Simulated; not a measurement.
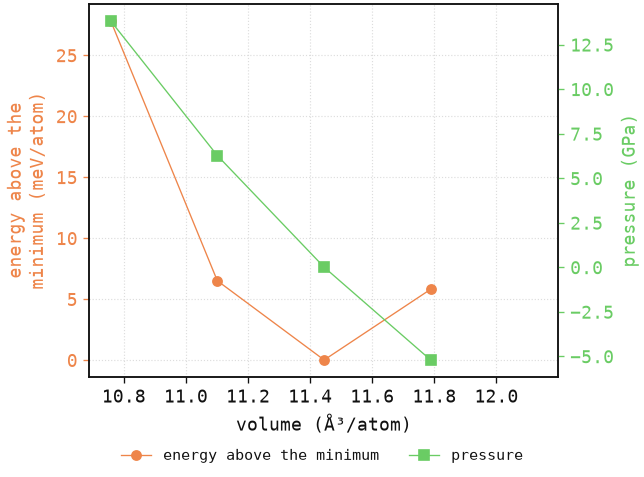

The picture above shows the energy above the minimum and pressure against volume for Ni₂Ge, space group Pnma (No. 62).

Cell as given: a = 5.049 Å, b = 3.788 Å, c = 7.181 Å, α = 90.00°, β = 90.00°, γ = 90.00°; 12 atoms.

How it was computed, with an electronic-structure code: third-order Birch-Murnaghan fit to density functional energies at scaled volumes of the given relaxed cell, shape and atoms relaxed at each volume (as far as symmetry leaves them free); energies count from the fitted minimum; plane waves with PAW datasets, Γ-centred k mesh. Level: PBEsol, no spin polarisation.

- wave cutoff: 420 eV
- k mesh: 8×10×6
- occupations: Gaussian
- smearing width: 0.1 eV

The point at volume 12.131 Å³/atom is left out of the plot. What does the calculation give there?

```csv
volume (Å³/atom),energy above the minimum (meV/atom),pressure (GPa)
12.131,21.7,-9.51
```

Limits of the calculation: no spin polarisation, a magnetic state may lie lower.

Wall time of the runs with 12 atoms in the input, where recorded: PBEsol cell relaxation, 1.8 min; PBEsol fixed-volume relaxation (4 runs), 91 s to 1.8 min each. They ran on 2 threads of AMD EPYC 9R45 (Zen 5). This isn't a like-for-like benchmark. The hosts were shared, so the times are rough. The program was a development build.
